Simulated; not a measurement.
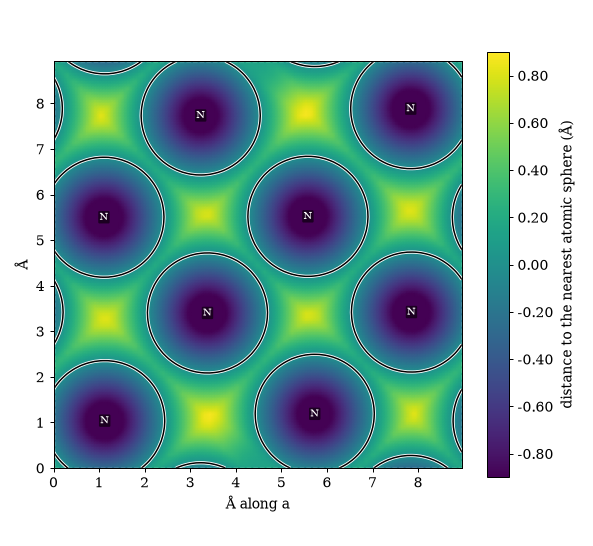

Map of the distance to the nearest atomic sphere in Al7InGa8N16 in space group I-42m, computed on the section y = 0.379 (parallel to a and c; the dashed line is one cell). The black line marks the spheres' surfaces; positive values are empty space; unlabelled circles belong to atoms above or below the section.

Hard-sphere model; Shannon crystal radii (six-coordinate where tabulated): In 0.94 Å, Al 0.68 Å, Ga 0.76 Å, N 1.32 Å.

Origin of the cell: the end point of a relaxation in a fixed cell with DFT PBE, scalar-relativistic, plane waves, PAW.

```cif
data_structure
_symmetry_space_group_name_H-M 'I-42m'
_symmetry_Int_Tables_number 121
_cell_length_a 8.9612
_cell_length_b 8.9612
_cell_length_c 8.9263
_cell_angle_alpha 90.000
_cell_angle_beta 90.000
_cell_angle_gamma 90.000
_cell_volume 716.81
loop_
_atom_site_label
_atom_site_type_symbol
_atom_site_symmetry_multiplicity
_atom_site_Wyckoff_symbol
_atom_site_fract_x
_atom_site_fract_y
_atom_site_fract_z
_atom_site_occupancy
In1 In 2 b 0.00000 0.00000 0.50000 1
Al1 Al 8 i 0.25328 0.74672 0.50043 1
Al2 Al 4 c 0.00000 0.50000 0.00000 1
Al3 Al 2 a 0.00000 0.00000 0.00000 1
Ga1 Ga 16 j 0.25310 0.00030 0.75297 1
N1 N 8 i 0.13961 0.86039 0.63328 1
N2 N 8 i 0.37701 0.62299 0.61874 1
N3 N 16 j 0.37649 0.12532 0.11654 1
```

Where is the largest hole in this section, and how large is it?

Answer. At 0.379, 0.379, 0.126 (fractional), where the distance reaches 0.96 Å; it is enclosed by 6 N + 1 In (then 2 Ga + 1 Al). It is the largest hole of the crystal.

How much of the crystal lies outside the spheres?

Answer. About 50 % of the cell's volume, and 46 % of this section's area.

What can pass through?

Answer. The largest sphere that fits anywhere has a diameter of 1.92 Å; the largest that can travel through the crystal, about 1.0 Å.

Time and hardware: the PBE relaxation behind this (32 atoms in its input) took 2.2 min of wall time on 4 threads of Arm Neoverse N1, with a peak memory of 1.4 GiB. The command was `dft run input.yaml --threads 4 --pin off --max-ram 6144MiB --backend cpu --events-out ev --progress --plain --runs-dir out`. The host was shared with other jobs. The program was a development build.
